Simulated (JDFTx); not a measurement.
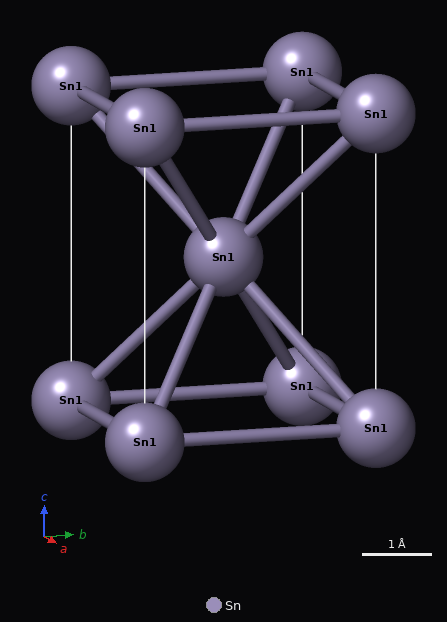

Fig. 1: The input geometry (ball-and-stick view of the cell 2 times as large as that of the calculation, set on its symmetry axes, seen slightly off an axis; atoms are numbered from 1 in the order of the input).

# Sn: geometry relaxation (part 1 of 2)

System: Sn (1 atom in the cell).
Method: Kohn-Sham DFT of a periodic cell, r2SCAN, SG15-PBE-1.2, no spin polarisation (JDFTx 1.7.0 (patched build)).

The structure derives from a Materials Project entry.

## The input
```
include Sn.lattice
coords-type Lattice
include Sn.ionpos

ion-species pseudo/Sn.upf
elec-cutoff 40
elec-ex-corr mgga-x-r2scan mgga-c-r2scan
kpoint-folding 3 3 3
elec-smearing Fermi 0.0018374661
elec-n-bands 13
electronic-SCF nIterations 100 energyDiffThreshold 1e-09
electronic-minimize nIterations 30 energyDiffThreshold 1e-7
forces-output-coords Cartesian
lattice-minimize nIterations 40 energyDiffThreshold 1e-6

dump-name run.$VAR
dump End Ecomponents EigStats BandEigs Kpoints Forces Stress
```

## File Sn.lattice
```
lattice \
   -3.2626858535     3.2626858535     3.2626858535 \
    3.3552975514    -3.3552975514     3.3552975514 \
    4.4188259657     4.4188259657    -4.4188259657
```

## File Sn.ionpos
```
ion Sn     0.0000000000     0.0000000000     0.0000000000 1
```

Machine: 1 thread of Arm Neoverse V2, 24 GiB of memory available, shared host.

Launched with:
```bash
jdftx -c 1 -i Sn.in -o Sn.out
```

## The program's output
```
*************** JDFTx 1.7.0 (patched build) ***************

Input parsed successfully to the following command list (including defaults):
[... the input with its defaults ...]

---------- Setting up symmetries ----------

Found 8 point-group symmetries of the bravais lattice
Found 8 space-group symmetries with basis
Applied RMS atom displacement 0 bohrs to make symmetries exact.

---------- Initializing the Grid ----------
R =
[     -3.26269      3.26269      3.26269  ]
[       3.3553      -3.3553       3.3553  ]
[      4.41883      4.41883     -4.41883  ]
unit cell volume = 193.497
G =
[ 1.89014e-17   0.936308   0.710956  ]
[   0.962885 3.9396e-19   0.710956  ]
[   0.962885   0.936308 -1.83826e-17  ]
Minimum fftbox size, Smin = [  40  40  40  ]
Chosen fftbox size, S = [  40  40  40  ]

---------- Exchange Correlation functional ----------
Initialized LibXC exchange functional 'Re-regularized SCAN exchange by Furness et al'
Initialized LibXC correlation functional 'Re-regularized SCAN correlation by Furness et al'

---------- Setting up pseudopotentials ----------
Width of ionic core gaussian charges (only for fluid interactions / plotting) set to 0

Reading pseudopotential file 'pseudo/Sn.upf':
  'Sn' pseudopotential, 'PBE' functional
  Generated using ONCVPSP code by D. R. Hamann
  14 valence electrons, 0 orbitals, 6 projectors, 602 radial grid points, with lMax = 2
  Core radius for overlap checks: 2.76 bohrs.

Initialized 1 species with 1 total atoms.

Folded 1 k-points by 3x3x3 to 27 k-points.

---------- Setting up k-points, bands, fillings ----------
Reduced to 8 k-points under symmetry.
Computing the number of bands and number of electrons
Calculating initial fillings.
nElectrons:  14.000000   nBands: 13   nStates: 8

----- Setting up reduced wavefunction bases (one per k-point) -----
average nbasis = 2337.148 , ideal nbasis = 2338.068

---------- Setting up ewald sum ----------
Optimum gaussian width for ewald sums = 2.281676 bohr.
Real space sum over 2197 unit cells with max indices [  6  6  6  ]
Reciprocal space sum over 2197 terms with max indices [  6  6  6  ]

---------- Allocating electronic variables ----------
Initializing wave functions:  (No orbitals for LCAO)  bandwidth-limited random numbers

--------- Lattice Minimization ---------

Setting the auxilliary hamiltonian equal to the subspace hamiltonian.

-------- Electronic minimization -----------
Will mix electronic and kinetic density at each iteration.
	FillingsUpdate:  mu: +0.896618523  nElectrons: 14.000000
	FillingsUpdate:  mu: -0.225817878  nElectrons: 14.000000
SCF: Cycle:  0   F: -55.882058305358846   dF: -1.631e+01   |Residual|: 4.688e+00   |deigs|: 1.330e+00
	FillingsUpdate:  mu: +0.103458937  nElectrons: 14.000000
SCF: Cycle:  1   F: -58.292113655696561   dF: -2.410e+00   |Residual|: 5.643e+00   |deigs|: 2.350e-01
	FillingsUpdate:  mu: -0.046135242  nElectrons: 14.000000
SCF: Cycle:  2   F: -57.147884841252996   dF: +1.144e+00   |Residual|: 8.169e+00   |deigs|: 2.215e-01
	FillingsUpdate:  mu: +0.475513162  nElectrons: 14.000000
SCF: Cycle:  3   F: -59.583387746889692   dF: -2.436e+00   |Residual|: 1.706e+00   |deigs|: 1.246e+00
	FillingsUpdate:  mu: +0.404055465  nElectrons: 14.000000
SCF: Cycle:  4   F: -59.939947130011646   dF: -3.566e-01   |Residual|: 6.228e-01   |deigs|: 2.239e-01
	FillingsUpdate:  mu: +0.386570725  nElectrons: 14.000000
SCF: Cycle:  5   F: -59.949390304740930   dF: -9.443e-03   |Residual|: 1.597e-01   |deigs|: 2.818e-02
	FillingsUpdate:  mu: +0.380907609  nElectrons: 14.000000
SCF: Cycle:  6   F: -59.949948306972068   dF: -5.580e-04   |Residual|: 2.201e-01   |deigs|: 1.697e-02
	FillingsUpdate:  mu: +0.378800789  nElectrons: 14.000000
SCF: Cycle:  7   F: -59.950277186540092   dF: -3.289e-04   |Residual|: 3.173e-02   |deigs|: 3.916e-03
	FillingsUpdate:  mu: +0.378015437  nElectrons: 14.000000
SCF: Cycle:  8   F: -59.950294544378224   dF: -1.736e-05   |Residual|: 1.297e-02   |deigs|: 1.067e-03
	FillingsUpdate:  mu: +0.377231245  nElectrons: 14.000000
SCF: Cycle:  9   F: -59.950302628873409   dF: -8.084e-06   |Residual|: 4.949e-03   |deigs|: 1.038e-03
	FillingsUpdate:  mu: +0.377262447  nElectrons: 14.000000
SCF: Cycle: 10   F: -59.950302821143623   dF: -1.923e-07   |Residual|: 2.167e-03   |deigs|: 3.542e-05
	FillingsUpdate:  mu: +0.377216995  nElectrons: 14.000000
SCF: Cycle: 11   F: -59.950303010660519   dF: -1.895e-07   |Residual|: 6.962e-04   |deigs|: 1.530e-04
	FillingsUpdate:  mu: +0.377222973  nElectrons: 14.000000
SCF: Cycle: 12   F: -59.950303023251649   dF: -1.259e-08   |Residual|: 5.853e-05   |deigs|: 1.909e-05
	FillingsUpdate:  mu: +0.377215027  nElectrons: 14.000000
SCF: Cycle: 13   F: -59.950303027011387   dF: -3.760e-09   |Residual|: 5.553e-05   |deigs|: 1.200e-05
	FillingsUpdate:  mu: +0.377212862  nElectrons: 14.000000
SCF: Cycle: 14   F: -59.950303027746486   dF: -7.351e-10   |Residual|: 2.129e-05   |deigs|: 5.452e-06
	FillingsUpdate:  mu: +0.377213289  nElectrons: 14.000000
SCF: Cycle: 15   F: -59.950303027810790   dF: -6.430e-11   |Residual|: 6.177e-06   |deigs|: 2.716e-06
SCF: Converged (|Delta E|<1.000000e-09 for 2 iters).

Setting wave functions to eigenvectors of Hamiltonian
# Lattice vectors:
R =
[     -3.26269      3.26269      3.26269  ]
[       3.3553      -3.3553       3.3553  ]
[      4.41883      4.41883     -4.41883  ]
unit cell volume = 193.497

# Strain tensor in Cartesian coordinates:
[            0            0            0  ]
[            0            0            0  ]
[            0            0            0  ]

# Stress tensor in Cartesian coordinates [Eh/a0^3]:
[  0.000466754            0            0  ]
[            0  0.000135581            0  ]
[            0            0  0.000119087  ]

# Ionic positions in lattice coordinates:
ion Sn   0.000000000000000   0.000000000000000   0.000000000000000 1

# Forces in Cartesian coordinates:
force Sn   0.000000000000000   0.000000000000000  -0.000000000000000 1

# Energy components:
   Eewald =      -48.9324109239531779
       EH =       11.1337711068794878
     Eloc =      -31.5256873385310996
      Enl =      -14.8773724505788536
      Exc =       -6.9670523687206440
       KE =       31.2190647113571416
-------------------------------------
     Etot =      -59.9496872635471405
       TS =        0.0006157642636520
-------------------------------------
        F =      -59.9503030278107900

LatticeMinimize: Iter:   0  F: -59.950303027810790  |grad|_K:  1.674e-02

-------- Electronic minimization -----------
Will mix electronic and kinetic density at each iteration.
	FillingsUpdate:  mu: +0.377213289  nElectrons: 14.000000
	FillingsUpdate:  mu: +0.379886838  nElectrons: 14.000000
SCF: Cycle:  0   F: -59.950540623055872   dF: -3.241e-04   |Residual|: 4.401e-02   |deigs|: 2.557e-05
	FillingsUpdate:  mu: +0.379541559  nElectrons: 14.000000
SCF: Cycle:  1   F: -59.950568226772198   dF: -2.760e-05   |Residual|: 2.373e-02   |deigs|: 1.527e-03
	FillingsUpdate:  mu: +0.379202249  nElectrons: 14.000000
SCF: Cycle:  2   F: -59.950580552430523   dF: -1.233e-05   |Residual|: 4.699e-03   |deigs|: 1.663e-03
	FillingsUpdate:  mu: +0.379341334  nElectrons: 14.000000
SCF: Cycle:  3   F: -59.950581916465879   dF: -1.364e-06   |Residual|: 2.894e-03   |deigs|: 5.214e-04
	FillingsUpdate:  mu: +0.379329513  nElectrons: 14.000000
SCF: Cycle:  4   F: -59.950582263679848   dF: -3.472e-07   |Residual|: 2.699e-04   |deigs|: 1.808e-04
	FillingsUpdate:  mu: +0.379335138  nElectrons: 14.000000
SCF: Cycle:  5   F: -59.950582285689492   dF: -2.201e-08   |Residual|: 1.702e-04   |deigs|: 6.792e-06
	FillingsUpdate:  mu: +0.379350145  nElectrons: 14.000000
SCF: Cycle:  6   F: -59.950582302776930   dF: -1.709e-08   |Residual|: 9.762e-05   |deigs|: 1.841e-05
	FillingsUpdate:  mu: +0.379351352  nElectrons: 14.000000
SCF: Cycle:  7   F: -59.950582303482555   dF: -7.056e-10   |Residual|: 3.586e-05   |deigs|: 8.366e-06
	FillingsUpdate:  mu: +0.379355014  nElectrons: 14.000000
SCF: Cycle:  8   F: -59.950582304303133   dF: -8.206e-10   |Residual|: 9.209e-06   |deigs|: 5.395e-06
SCF: Converged (|Delta E|<1.000000e-09 for 2 iters).

Setting wave functions to eigenvectors of Hamiltonian
LatticeMinimize: 	Wolfe criterion not satisfied: alpha: 1  (E-E0)/|gdotd0|: -0.996463  gdotd/gdotd0: 0.990118 (taking cubic step)

-------- Electronic minimization -----------
Will mix electronic and kinetic density at each iteration.
	FillingsUpdate:  mu: +0.379355014  nElectrons: 14.000000
	FillingsUpdate:  mu: +0.384722438  nElectrons: 14.000000
SCF: Cycle:  0   F: -59.950966453729954   dF: -1.303e-03   |Residual|: 8.831e-02   |deigs|: 1.001e-04
	FillingsUpdate:  mu: +0.384010066  nElectrons: 14.000000
SCF: Cycle:  1   F: -59.951078842789798   dF: -1.124e-04   |Residual|: 4.750e-02   |deigs|: 3.044e-03
	FillingsUpdate:  mu: +0.383320854  nElectrons: 14.000000
SCF: Cycle:  2   F: -59.951126637306373   dF: -4.779e-05   |Residual|: 1.022e-02   |deigs|: 3.282e-03
	FillingsUpdate:  mu: +0.383531399  nElectrons: 14.000000
SCF: Cycle:  3   F: -59.951130480941735   dF: -3.844e-06   |Residual|: 3.691e-03   |deigs|: 8.086e-04
	FillingsUpdate:  mu: +0.383558720  nElectrons: 14.000000
SCF: Cycle:  4   F: -59.951131656568002   dF: -1.176e-06   |Residual|: 7.348e-04   |deigs|: 1.944e-04
	FillingsUpdate:  mu: +0.383576532  nElectrons: 14.000000
SCF: Cycle:  5   F: -59.951131735169213   dF: -7.860e-08   |Residual|: 6.018e-04   |deigs|: 2.713e-05
	FillingsUpdate:  mu: +0.383609107  nElectrons: 14.000000
SCF: Cycle:  6   F: -59.951131818900890   dF: -8.373e-08   |Residual|: 1.007e-04   |deigs|: 2.991e-05
	FillingsUpdate:  mu: +0.383613040  nElectrons: 14.000000
SCF: Cycle:  7   F: -59.951131822093984   dF: -3.193e-09   |Residual|: 8.648e-05   |deigs|: 3.387e-06
	FillingsUpdate:  mu: +0.383621111  nElectrons: 14.000000
SCF: Cycle:  8   F: -59.951131824970517   dF: -2.877e-09   |Residual|: 1.775e-05   |deigs|: 1.180e-05
	FillingsUpdate:  mu: +0.383621229  nElectrons: 14.000000
SCF: Cycle:  9   F: -59.951131825039134   dF: -6.862e-11   |Residual|: 2.127e-05   |deigs|: 4.412e-07
	FillingsUpdate:  mu: +0.383621462  nElectrons: 14.000000
SCF: Cycle: 10   F: -59.951131825106401   dF: -6.727e-11   |Residual|: 4.302e-06   |deigs|: 1.751e-06
SCF: Converged (|Delta E|<1.000000e-09 for 2 iters).

Setting wave functions to eigenvectors of Hamiltonian
LatticeMinimize: 	Wolfe criterion not satisfied: alpha: 3  (E-E0)/|gdotd0|: -2.95716  gdotd/gdotd0: 0.964023 (taking cubic step)

-------- Electronic minimization -----------
Will mix electronic and kinetic density at each iteration.
	FillingsUpdate:  mu: +0.383621462  nElectrons: 14.000000
	FillingsUpdate:  mu: +0.394428686  nElectrons: 14.000000
SCF: Cycle:  0   F: -59.951516149967667   dF: -5.254e-03   |Residual|: 1.782e-01   |deigs|: 4.051e-04
	FillingsUpdate:  mu: +0.392925104  nElectrons: 14.000000
SCF: Cycle:  1   F: -59.951969654334277   dF: -4.535e-04   |Residual|: 9.538e-02   |deigs|: 6.064e-03
	FillingsUpdate:  mu: +0.391511984  nElectrons: 14.000000
SCF: Cycle:  2   F: -59.952156358568217   dF: -1.867e-04   |Residual|: 1.983e-02   |deigs|: 6.460e-03
	FillingsUpdate:  mu: +0.391915504  nElectrons: 14.000000
SCF: Cycle:  3   F: -59.952171954965166   dF: -1.560e-05   |Residual|: 6.977e-03   |deigs|: 1.535e-03
	FillingsUpdate:  mu: +0.391982897  nElectrons: 14.000000
SCF: Cycle:  4   F: -59.952176602371566   dF: -4.647e-06   |Residual|: 1.460e-03   |deigs|: 3.586e-04
	FillingsUpdate:  mu: +0.392021572  nElectrons: 14.000000
SCF: Cycle:  5   F: -59.952176913981468   dF: -3.116e-07   |Residual|: 1.162e-03   |deigs|: 4.865e-05
	FillingsUpdate:  mu: +0.392091929  nElectrons: 14.000000
SCF: Cycle:  6   F: -59.952177255459809   dF: -3.415e-07   |Residual|: 2.291e-04   |deigs|: 5.765e-05
	FillingsUpdate:  mu: +0.392102891  nElectrons: 14.000000
SCF: Cycle:  7   F: -59.952177270073825   dF: -1.461e-08   |Residual|: 1.407e-04   |deigs|: 1.012e-05
	FillingsUpdate:  mu: +0.392120477  nElectrons: 14.000000
SCF: Cycle:  8   F: -59.952177281132464   dF: -1.106e-08   |Residual|: 3.945e-05   |deigs|: 2.167e-05
	FillingsUpdate:  mu: +0.392120709  nElectrons: 14.000000
SCF: Cycle:  9   F: -59.952177281416951   dF: -2.845e-10   |Residual|: 3.426e-05   |deigs|: 1.440e-06
	FillingsUpdate:  mu: +0.392121269  nElectrons: 14.000000
SCF: Cycle: 10   F: -59.952177281650712   dF: -2.338e-10   |Residual|: 8.371e-06   |deigs|: 2.989e-06
SCF: Converged (|Delta E|<1.000000e-09 for 2 iters).

Setting wave functions to eigenvectors of Hamiltonian
# Lattice vectors:
R =
[     -3.20136      3.20136      3.20136  ]
[      3.33691     -3.33691      3.33691  ]
[      4.39755      4.39755     -4.39755  ]
unit cell volume = 187.91

# Strain tensor in Cartesian coordinates:
[   -0.0187959            0            0  ]
[            0  -0.00548077            0  ]
[            0            0  -0.00481493  ]

# Stress tensor in Cartesian coordinates [Eh/a0^3]:
[    0.0004356            0            0  ]
[            0  9.88608e-05            0  ]
[            0            0  0.000102198  ]

# Ionic positions in lattice coordinates:
ion Sn   0.000000000000000   0.000000000000000   0.000000000000000 1

# Forces in Cartesian coordinates:
force Sn   0.000000000000000  -0.000000000000000   0.000000000000000 1

# Energy components:
   Eewald =      -49.4087225068970000
       EH =       10.8901647638420052
     Eloc =      -30.8122350385504475
      Enl =      -14.8777300490484254
      Exc =       -6.9751517765113729
       KE =       31.2319049028516531
-------------------------------------
     Etot =      -59.9517697043135911
       TS =        0.0004075773371199
-------------------------------------
        F =      -59.9521772816507124

LatticeMinimize: Iter:   1  F: -59.952177281650712  |grad|_K:  1.489e-02  alpha:  7.000e+00  linmin: -9.982e-01
```
